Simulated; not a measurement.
## Run report: C$_{20}$H$_{3}$N, geometry relaxation (part 4 of 4)

Continued. System: C$_{20}$H$_{3}$N (slab, 24 atoms in the cell). Method: DFT PBE+D3(BJ), scalar-relativistic, plane waves, PAW, no spin polarisation; cutoff 420 eV, 3×3×1 k-mesh, Gaussian smearing of 0.05 eV. The structure derives from an entry of the Crystallography Open Database. The input holds or restrains some coordinates. It belongs to a series of runs on one base structure; here: 1 MeCN a cell, upright, over a bridge C-C site.

Geometry of the input (Å; fractional positions):
```
7.3951  0.0000  0.0000
-3.6976  6.4044  0.0000
0.0000  0.0000  20.9919
C  0.5556  0.4444  0.3811
C  0.5556  0.7778  0.3811
C  0.5556  0.1111  0.3811
C  0.8889  0.4444  0.3811
C  0.8889  0.7778  0.3811
C  0.8889  0.1111  0.3811
C  0.2222  0.4444  0.3811
C  0.2222  0.7778  0.3811
C  0.2222  0.1111  0.3811
C  0.4444  0.2222  0.3812
C  0.4444  0.5556  0.3812
C  0.4444  0.8889  0.3812
C  0.7778  0.2222  0.3812
C  0.7778  0.5556  0.3812
C  0.7778  0.8889  0.3812
C  0.1111  0.2222  0.3812
C  0.1111  0.5556  0.3812
C  0.1111  0.8889  0.3812
C  0.1667  0.1667  0.6079
C  0.1667  0.1667  0.5382
N  0.1667  0.1667  0.4831
H  0.0403  0.1931  0.6256
H  0.1403  0.0139  0.6256
H  0.3194  0.2930  0.6256
```

### Trajectory as extended XYZ, continued
```
24
Lattice="7.3951 0.0000 0.0000 -3.6976 6.4044 0.0000 0.0000 0.0000 20.9919" Properties=species:S:1:pos:R:3:forces:R:3 step=23 energy=-5451.98341
C     2.4651    2.8464    8.0000   -0.0036  -0.0022   0.1116
C     1.2366    4.9785    8.0142   -0.0001   0.0038   0.0006
C     3.6973    0.7064    8.0152    0.0032  -0.0014   0.0001
C     4.9336    2.8434    8.0145   -0.0005   0.0035  -0.0002
C     3.6967    4.9763    8.0138    0.0028  -0.0016  -0.0002
C     6.1623    0.7107    8.0181   -0.0034  -0.0021   0.0000
C    -0.0006    2.8414    8.0165    0.0029  -0.0009   0.0007
C    -1.2328    4.9810    8.0186   -0.0027  -0.0018   0.0007
C     1.2360    0.7083    8.0174   -0.0001   0.0033   0.0001
C     2.4649    1.4180    8.0104   -0.0025   0.0017   0.0005
C     1.2364    3.5558    8.0096   -0.0003  -0.0031  -0.0001
C    -0.0003    5.6921    8.0179    0.0031   0.0012  -0.0002
C     4.9340    1.4205    8.0159   -0.0003  -0.0034   0.0006
C     3.6971    3.5579    8.0080    0.0033   0.0016   0.0005
C     2.4650    5.6875    8.0148   -0.0029   0.0014  -0.0002
C    -0.0009    1.4223    8.0183    0.0028   0.0013   0.0002
C    -1.2329    3.5528    8.0182   -0.0030   0.0020   0.0000
C    -2.4618    5.6899    8.0187   -0.0003  -0.0041   0.0000
C     0.9108    1.3588   12.4891   -0.0214  -0.0413  -0.0891
C     0.0559    0.2812   12.0052   -0.0792  -0.1038  -0.0553
N    -0.6298   -0.5834   11.6341    0.1646   0.2034   0.0887
H     0.3483    2.0074   13.1746    0.0134  -0.0107  -0.0495
H     1.7729    0.9436   13.0301   -0.0338   0.0149  -0.0579
H     1.2812    1.9693   11.6515   -0.0423  -0.0615   0.0486
24
Lattice="7.3951 0.0000 0.0000 -3.6976 6.4044 0.0000 0.0000 0.0000 20.9919" Properties=species:S:1:pos:R:3:forces:R:3 step=25 energy=-5452.02388
C     2.4651    2.8464    8.0000   -0.0071  -0.0046   0.1233
C     1.2367    4.9787    8.0153    0.0008   0.0064   0.0002
C     3.6975    0.7063    8.0167    0.0045  -0.0030   0.0003
C     4.9336    2.8436    8.0158   -0.0003   0.0052  -0.0001
C     3.6969    4.9762    8.0143    0.0039  -0.0027  -0.0015
C     6.1622    0.7105    8.0192   -0.0053  -0.0034  -0.0011
C    -0.0003    2.8414    8.0183    0.0049  -0.0028   0.0003
C    -1.2329    4.9809    8.0204   -0.0046  -0.0018   0.0007
C     1.2360    0.7084    8.0189    0.0004   0.0052  -0.0009
C     2.4649    1.4181    8.0115   -0.0048   0.0026   0.0001
C     1.2365    3.5558    8.0106   -0.0001  -0.0052   0.0001
C     0.0000    5.6922    8.0196    0.0048   0.0023  -0.0001
C     4.9341    1.4203    8.0173    0.0008  -0.0051   0.0004
C     3.6974    3.5581    8.0084    0.0052   0.0037   0.0005
C     2.4649    5.6875    8.0153   -0.0046   0.0020  -0.0019
C    -0.0007    1.4224    8.0199    0.0040   0.0027  -0.0009
C    -1.2330    3.5530    8.0200   -0.0050   0.0024   0.0002
C    -2.4618    5.6897    8.0201   -0.0003  -0.0064  -0.0005
C     0.9176    1.3712   12.1666   -0.0040  -0.0107  -0.0575
C     0.0500    0.2586   11.8093   -0.0816  -0.1094  -0.0400
N    -0.6456   -0.6342   11.5385    0.1243   0.1569   0.0401
H     0.3924    2.0583   12.8433    0.0058  -0.0044  -0.0405
H     1.8178    1.0014   12.6757   -0.0183   0.0048  -0.0446
H     1.2248    1.9281   11.2700   -0.0225  -0.0336   0.0242
24
Lattice="7.3951 0.0000 0.0000 -3.6976 6.4044 0.0000 0.0000 0.0000 20.9919" Properties=species:S:1:pos:R:3:forces:R:3 step=27 energy=-5452.06099
C     2.4651    2.8464    8.0000   -0.0136  -0.0122   0.1055
C     1.2370    4.9795    8.0122   -0.0006   0.0091   0.0000
C     3.6984    0.7061    8.0145    0.0083  -0.0036  -0.0002
C     4.9339    2.8443    8.0137   -0.0005   0.0087  -0.0002
C     3.6976    4.9761    8.0093    0.0078  -0.0044  -0.0011
C     6.1619    0.7102    8.0140   -0.0077  -0.0046  -0.0013
C     0.0004    2.8412    8.0158    0.0082  -0.0040  -0.0014
C    -1.2331    4.9807    8.0177   -0.0071  -0.0055  -0.0003
C     1.2363    0.7090    8.0145   -0.0002   0.0090  -0.0052
C     2.4648    1.4185    8.0097   -0.0079   0.0050  -0.0010
C     1.2368    3.5554    8.0092   -0.0011  -0.0094   0.0001
C     0.0008    5.6926    8.0170    0.0078   0.0039  -0.0006
C     4.9344    1.4198    8.0144   -0.0012  -0.0089  -0.0002
C     3.6983    3.5586    8.0065    0.0083   0.0039   0.0010
C     2.4647    5.6879    8.0097   -0.0078   0.0042  -0.0015
C     0.0000    1.4226    8.0153    0.0082   0.0038  -0.0049
C    -1.2332    3.5534    8.0177   -0.0073   0.0055  -0.0005
C    -2.4616    5.6891    8.0156   -0.0002  -0.0088  -0.0016
C     0.9329    1.3930   11.8332   -0.0028  -0.0038  -0.0402
C     0.0568    0.2560   11.5955   -0.0531  -0.0730  -0.0200
N    -0.6442   -0.6550   11.4173    0.0902   0.1161   0.0174
H     0.4430    2.1167   12.4981    0.0077  -0.0078  -0.0349
H     1.8661    1.0599   12.3068   -0.0178   0.0043  -0.0361
H     1.1795    1.8964   10.8879   -0.0176  -0.0275   0.0271
24
Lattice="7.3951 0.0000 0.0000 -3.6976 6.4044 0.0000 0.0000 0.0000 20.9919" Properties=species:S:1:pos:R:3:forces:R:3 step=29 energy=-5452.07706
C     2.4651    2.8464    8.0000   -0.0160  -0.0321   0.0202
C     1.2375    4.9813    8.0018   -0.0059   0.0075  -0.0003
C     3.7002    0.7061    8.0038    0.0097   0.0055  -0.0001
C     4.9345    2.8460    8.0038   -0.0098   0.0032   0.0007
C     3.6994    4.9761    7.9963    0.0068   0.0000  -0.0014
C     6.1615    0.7097    7.9973   -0.0061  -0.0078  -0.0031
C     0.0021    2.8411    8.0022    0.0134  -0.0002  -0.0038
C    -1.2334    4.9804    8.0047   -0.0005  -0.0090  -0.0010
C     1.2367    0.7103    7.9959   -0.0036   0.0135  -0.0067
C     2.4646    1.4197    7.9999   -0.0079   0.0107  -0.0018
C     1.2373    3.5548    8.0022   -0.0092  -0.0097   0.0008
C     0.0026    5.6935    8.0047    0.0069  -0.0065   0.0002
C     4.9349    1.4190    8.0028   -0.0068  -0.0057  -0.0007
C     3.7003    3.5596    8.0008    0.0101  -0.0006   0.0025
C     2.4643    5.6890    7.9955   -0.0030   0.0053  -0.0025
C     0.0015    1.4232    7.9962    0.0141   0.0010  -0.0081
C    -1.2336    3.5545    8.0053   -0.0006   0.0129  -0.0008
C    -2.4612    5.6882    7.9991   -0.0044  -0.0089  -0.0036
C     0.9691    1.4480   11.5348    0.0038  -0.0182  -0.0362
C     0.0888    0.2944   11.4126   -0.0365  -0.0643   0.0026
N    -0.6144   -0.6282   11.3228    0.1153   0.1541   0.0091
H     0.5291    2.1923   12.2119    0.0097  -0.0171  -0.0293
H     1.9456    1.1426   11.9371   -0.0583   0.0033  -0.0370
H     1.1273    1.9167   10.5524   -0.0215  -0.0375   0.0999
24
Lattice="7.3951 0.0000 0.0000 -3.6976 6.4044 0.0000 0.0000 0.0000 20.9919" Properties=species:S:1:pos:R:3:forces:R:3 step=31 energy=-5452.08094
C     2.4651    2.8464    8.0000   -0.0127  -0.0309  -0.0280
C     1.2373    4.9825    7.9954   -0.0097   0.0072   0.0003
C     3.7011    0.7069    7.9971    0.0077   0.0033   0.0001
C     4.9343    2.8472    7.9976   -0.0057   0.0091  -0.0001
C     3.7004    4.9768    7.9892    0.0126   0.0080   0.0026
C     6.1614    0.7097    7.9871    0.0006  -0.0078   0.0002
C     0.0032    2.8418    7.9931    0.0032   0.0046   0.0018
C    -1.2334    4.9804    7.9961   -0.0057  -0.0092  -0.0006
C     1.2367    0.7118    7.9857   -0.0107   0.0029   0.0096
C     2.4645    1.4211    7.9944    0.0018   0.0075   0.0038
C     1.2371    3.5548    7.9977   -0.0042  -0.0037  -0.0009
C     0.0036    5.6940    7.9969    0.0122  -0.0002  -0.0001
C     4.9347    1.4191    7.9954   -0.0060  -0.0098  -0.0001
C     3.7013    3.5603    7.9979    0.0088  -0.0051  -0.0005
C     2.4643    5.6902    7.9876    0.0008   0.0131   0.0027
C     0.0027    1.4239    7.9849    0.0073  -0.0097   0.0068
C    -1.2335    3.5559    7.9968   -0.0022   0.0069  -0.0003
C    -2.4612    5.6883    7.9891   -0.0097  -0.0042   0.0007
C     1.0224    1.5356   11.5083    0.1530   0.1587   0.0015
C     0.1460    0.3857   11.3965   -0.0387  -0.0640   0.0024
N    -0.5563   -0.5362   11.3136   -0.0060  -0.0042  -0.0059
H     0.6443    2.2301   12.2749    0.0644  -0.0747  -0.0947
H     2.0398    1.2153   11.7890   -0.1580   0.0584  -0.0494
H     1.0774    2.0701   10.5464   -0.0033  -0.0557   0.1479
24
Lattice="7.3951 0.0000 0.0000 -3.6976 6.4044 0.0000 0.0000 0.0000 20.9919" Properties=species:S:1:pos:R:3:forces:R:3 step=33 energy=-5452.08551
C     2.4651    2.8464    8.0000   -0.0121  -0.0271  -0.0089
C     1.2372    4.9831    7.9978   -0.0095   0.0041   0.0000
C     3.7014    0.7074    8.0000    0.0063   0.0078   0.0000
C     4.9342    2.8477    8.0000   -0.0090   0.0038   0.0000
C     3.7007    4.9773    7.9925    0.0076   0.0061   0.0023
C     6.1615    0.7099    7.9909   -0.0003  -0.0059   0.0003
C     0.0033    2.8422    7.9962    0.0069   0.0051  -0.0003
C    -1.2335    4.9805    7.9994   -0.0002  -0.0074  -0.0001
C     1.2364    0.7122    7.9906   -0.0084   0.0080   0.0043
C     2.4645    1.4216    7.9972   -0.0005   0.0085   0.0018
C     1.2370    3.5550    7.9991   -0.0060  -0.0052  -0.0005
C     0.0038    5.6944    8.0000    0.0076  -0.0065   0.0003
C     4.9346    1.4193    7.9981   -0.0074  -0.0051  -0.0001
C     3.7016    3.5605    7.9993    0.0065  -0.0059   0.0000
C     2.4644    5.6909    7.9910    0.0022   0.0080   0.0023
C     0.0029    1.4240    7.9894    0.0105  -0.0062   0.0018
C    -1.2336    3.5565    7.9998    0.0018   0.0083  -0.0004
C    -2.4614    5.6886    7.9934   -0.0073  -0.0042   0.0002
C     1.0600    1.5859   11.4909    0.1087   0.0941  -0.0038
C     0.1750    0.4381   11.3889   -0.0128  -0.0334   0.0025
N    -0.5332   -0.4805   11.3132    0.0264   0.0388  -0.0013
H     0.7712    2.2144   12.3481    0.0496  -0.0692  -0.1064
H     2.1030    1.2546   11.6286   -0.1691   0.0540  -0.0300
H     1.0052    2.1948   10.5742    0.0081  -0.0708   0.1360
24
Lattice="7.3951 0.0000 0.0000 -3.6976 6.4044 0.0000 0.0000 0.0000 20.9919" Properties=species:S:1:pos:R:3:forces:R:3 step=36 energy=-5452.09273
C     2.4651    2.8464    8.0000   -0.0094  -0.0146   0.0076
C     1.2370    4.9837    8.0001   -0.0083   0.0013   0.0002
C     3.7016    0.7081    8.0025    0.0037   0.0075   0.0002
C     4.9339    2.8483    8.0021   -0.0089   0.0023  -0.0001
C     3.7009    4.9781    7.9958    0.0039   0.0070   0.0003
C     6.1616    0.7102    7.9941    0.0021  -0.0060  -0.0016
C     0.0036    2.8429    7.9983    0.0035   0.0066   0.0003
C    -1.2335    4.9808    8.0021    0.0007  -0.0061   0.0005
C     1.2361    0.7129    7.9945   -0.0105   0.0031   0.0013
C     2.4645    1.4223    7.9993    0.0039   0.0070  -0.0014
C     1.2368    3.5553    8.0002   -0.0056  -0.0015  -0.0018
C     0.0041    5.6947    8.0027    0.0067  -0.0072   0.0002
C     4.9344    1.4197    8.0005   -0.0054  -0.0026   0.0008
C     3.7018    3.5607    8.0008    0.0048  -0.0066  -0.0012
C     2.4645    5.6918    7.9944    0.0041   0.0075   0.0005
C     0.0032    1.4244    7.9928    0.0062  -0.0068   0.0014
C    -1.2335    3.5573    8.0021    0.0047   0.0058   0.0002
C    -2.4617    5.6890    7.9970   -0.0067  -0.0018   0.0003
C     1.1253    1.6323   11.4533    0.0512   0.0546   0.0090
C     0.2187    0.4999   11.3693    0.0054   0.0052   0.0098
N    -0.5065   -0.4058   11.3065    0.0008   0.0027  -0.0031
H     1.0157    2.1381   12.4242    0.0194  -0.0437  -0.0876
H     2.1669    1.2949   11.3446   -0.0891   0.0362   0.0006
H     0.9076    2.3559   10.6540    0.0236  -0.0488   0.0634
24
Lattice="7.3951 0.0000 0.0000 -3.6976 6.4044 0.0000 0.0000 0.0000 20.9919" Properties=species:S:1:pos:R:3:forces:R:3 step=38 energy=-5452.09521
C     2.4651    2.8464    8.0000   -0.0090  -0.0045  -0.0108
C     1.2365    4.9844    7.9999   -0.0067   0.0018   0.0001
C     3.7018    0.7091    8.0018    0.0035   0.0037  -0.0011
C     4.9334    2.8490    8.0017   -0.0059   0.0015   0.0007
C     3.7011    4.9791    7.9962    0.0032   0.0039   0.0009
C     6.1617    0.7106    7.9938    0.0002  -0.0061  -0.0008
C     0.0037    2.8439    7.9971    0.0035   0.0029   0.0029
C    -1.2335    4.9811    8.0017    0.0002  -0.0064  -0.0008
C     1.2355    0.7137    7.9930   -0.0064   0.0018   0.0003
C     2.4646    1.4233    7.9976    0.0017   0.0056  -0.0002
C     1.2364    3.5558    7.9993   -0.0047  -0.0027   0.0020
C     0.0044    5.6949    8.0022    0.0049  -0.0040   0.0000
C     4.9341    1.4202    8.0001   -0.0042  -0.0014   0.0003
C     3.7020    3.5609    8.0009    0.0055  -0.0039   0.0015
C     2.4648    5.6929    7.9948    0.0027   0.0066   0.0009
C     0.0035    1.4247    7.9917    0.0063  -0.0028   0.0028
C    -1.2334    3.5583    8.0015    0.0024   0.0060  -0.0011
C    -2.4622    5.6896    7.9966   -0.0039  -0.0012  -0.0017
C     1.2369    1.6663   11.3996    0.0856   0.0554   0.0305
C     0.2953    0.5601   11.3495   -0.0031  -0.0169   0.0169
N    -0.4578   -0.3243   11.3114    0.0230   0.0291  -0.0045
H     1.2702    2.0968   12.4139    0.0020  -0.0631  -0.1589
H     2.2470    1.3190   11.1262   -0.1508   0.0615   0.0400
H     0.9346    2.4531   10.6914    0.0500  -0.0670   0.0800
24
Lattice="7.3951 0.0000 0.0000 -3.6976 6.4044 0.0000 0.0000 0.0000 20.9919" Properties=species:S:1:pos:R:3:forces:R:3 step=40 energy=-5452.09671
C     2.4651    2.8464    8.0000   -0.0057  -0.0039   0.0020
C     1.2365    4.9845    8.0014   -0.0057   0.0009   0.0002
C     3.7020    0.7092    8.0027    0.0025   0.0038  -0.0002
C     4.9333    2.8491    8.0030   -0.0060   0.0014  -0.0001
C     3.7012    4.9792    7.9976    0.0026   0.0036  -0.0001
C     6.1618    0.7106    7.9957    0.0008  -0.0053   0.0001
C     0.0039    2.8441    7.9995    0.0023   0.0035   0.0002
C    -1.2334    4.9811    8.0029    0.0002  -0.0054   0.0004
C     1.2355    0.7138    7.9948   -0.0065   0.0007  -0.0013
C     2.4647    1.4234    7.9984    0.0029   0.0051  -0.0020
C     1.2364    3.5558    8.0008   -0.0042  -0.0007  -0.0004
C     0.0045    5.6949    8.0035    0.0046  -0.0037   0.0001
C     4.9341    1.4203    8.0015   -0.0037  -0.0010   0.0003
C     3.7021    3.5610    8.0016    0.0046  -0.0037  -0.0004
C     2.4649    5.6931    7.9964    0.0024   0.0057   0.0003
C     0.0037    1.4248    7.9943    0.0043  -0.0034  -0.0003
C    -1.2332    3.5584    8.0032    0.0026   0.0049   0.0003
C    -2.4621    5.6897    7.9979   -0.0040  -0.0009   0.0000
C     1.2544    1.6575   11.4040    0.0094   0.0061   0.0027
C     0.3041    0.5596   11.3516   -0.0008  -0.0029   0.0062
N    -0.4561   -0.3183   11.3108    0.0045   0.0051  -0.0020
H     1.3203    2.0584   12.4238    0.0005  -0.0077  -0.0195
H     2.2498    1.3133   11.0942   -0.0165   0.0063   0.0035
H     0.9415    2.4648   10.7290    0.0087  -0.0084   0.0101
24
Lattice="7.3951 0.0000 0.0000 -3.6976 6.4044 0.0000 0.0000 0.0000 20.9919" Properties=species:S:1:pos:R:3:forces:R:3 step=42 energy=-5452.09715
C     2.4651    2.8464    8.0000   -0.0009  -0.0008   0.0043
C     1.2361    4.9850    8.0030   -0.0028   0.0016   0.0000
C     3.7023    0.7100    8.0030    0.0029   0.0020   0.0002
C     4.9330    2.8497    8.0042   -0.0029   0.0014   0.0000
C     3.7015    4.9800    7.9990    0.0032   0.0023  -0.0007
C     6.1620    0.7107    7.9976    0.0008  -0.0038  -0.0011
C     0.0042    2.8448    8.0016    0.0014   0.0022  -0.0004
C    -1.2333    4.9811    8.0041    0.0001  -0.0039   0.0002
C     1.2351    0.7144    7.9952   -0.0037  -0.0003  -0.0010
C     2.4649    1.4243    7.9978    0.0014   0.0033  -0.0010
C     1.2360    3.5561    8.0021   -0.0028   0.0004  -0.0007
C     0.0049    5.6950    8.0046    0.0034  -0.0016   0.0002
C     4.9338    1.4207    8.0026   -0.0031  -0.0016   0.0004
C     3.7024    3.5611    8.0023    0.0025  -0.0013  -0.0002
C     2.4651    5.6940    7.9982    0.0004   0.0037  -0.0008
C     0.0041    1.4250    7.9961    0.0014  -0.0035  -0.0015
C    -1.2330    3.5592    8.0050    0.0000   0.0036   0.0000
C    -2.4624    5.6900    7.9989   -0.0044  -0.0012  -0.0006
C     1.3299    1.6339   11.3989    0.0119   0.0106   0.0066
C     0.3485    0.5635   11.3487   -0.0099  -0.0071   0.0026
N    -0.4364   -0.2925   11.3078    0.0137   0.0138   0.0023
H     1.4514    1.9953   12.4286   -0.0051  -0.0118  -0.0260
H     2.3010    1.2751   11.0332   -0.0168   0.0085   0.0071
H     1.0111    2.4741   10.7677    0.0093  -0.0165   0.0101
```

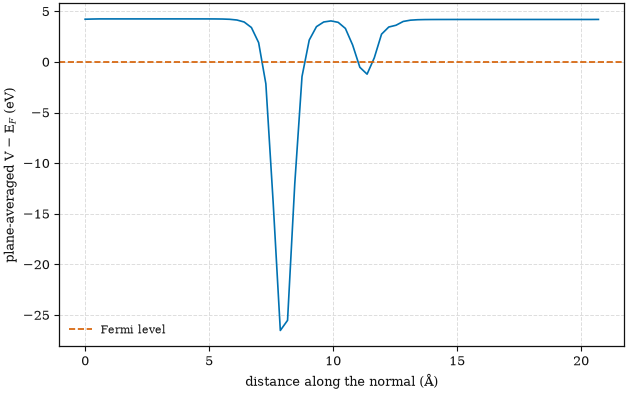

Figure 1. Plane average of the electrostatic potential energy of an electron across the cell, from the Fermi level. The vacuum level lies 4.19 eV above the Fermi level on the upper side and 4.25 eV on the lower.

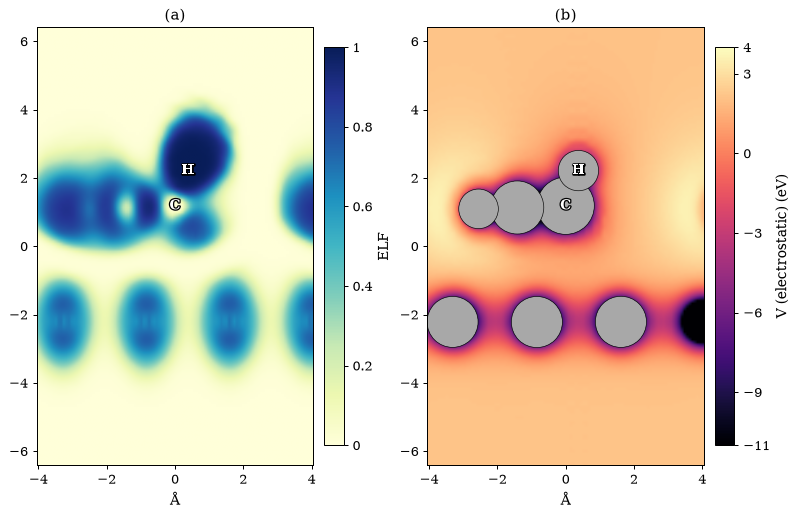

Figure 2. (a) electron localisation function; (b) electrostatic potential (local pseudopotential plus Hartree) felt by an electron on the (11̄0) plane of the calculation cell, a cut from vacuum to vacuum. Grey discs, where drawn, cover atomic cores. The section cuts through C and H sites. The fields are those of the smooth PAW valence density.

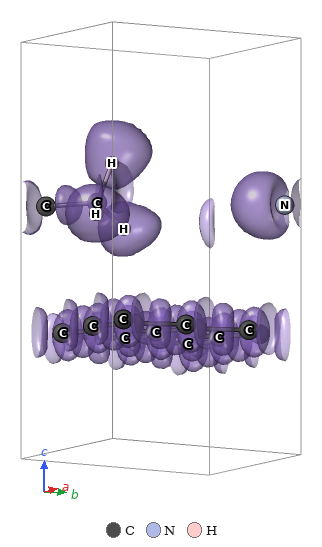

Figure 3. Isosurface of the electron localisation function at 0.8 (purple), seen at an oblique angle. Core shells and regions of very low density are left out. Sticks mark near contacts. Counts are for one cell; the picture repeats the cell along the surface.  Values along some short contacts: C–H (1.10 Å): the ELF climbs to about 1 towards the hydrogen; a covalent bond by its length. C–N (1.16 Å): the ELF peaks at about 0.85 between the atoms (inside overlapping PAW spheres, so only a guide) (a multiple bond by its length, whose ELF region spreads away from the axis).

### Key numbers

- outcome: converged under the restraints of the input
- electrons treated: 88
- free energy: −5452.0972 eV
- vacuum level above the Fermi level, top face: 4.19 eV
- vacuum level above the Fermi level, bottom face: 4.25 eV
- Fermi energy: −2.095 eV
- gap on the k-point mesh: 0.07 eV
- final volume: 994.21 Å³
- vacuum level above the Fermi level (upper face): 4.19 eV
- largest force (length of the vector) at the end, held atoms and coordinates included: 0.029 eV/Å
- wall time: 20 min (CPU time 40 min)
- peak memory: 1.3 GiB

Warnings of the run: the exchange-correlation potential is rough where the density is thin.

Hardware: 2 threads of Arm Neoverse V1. The host was shared with other jobs. The program was a development build.
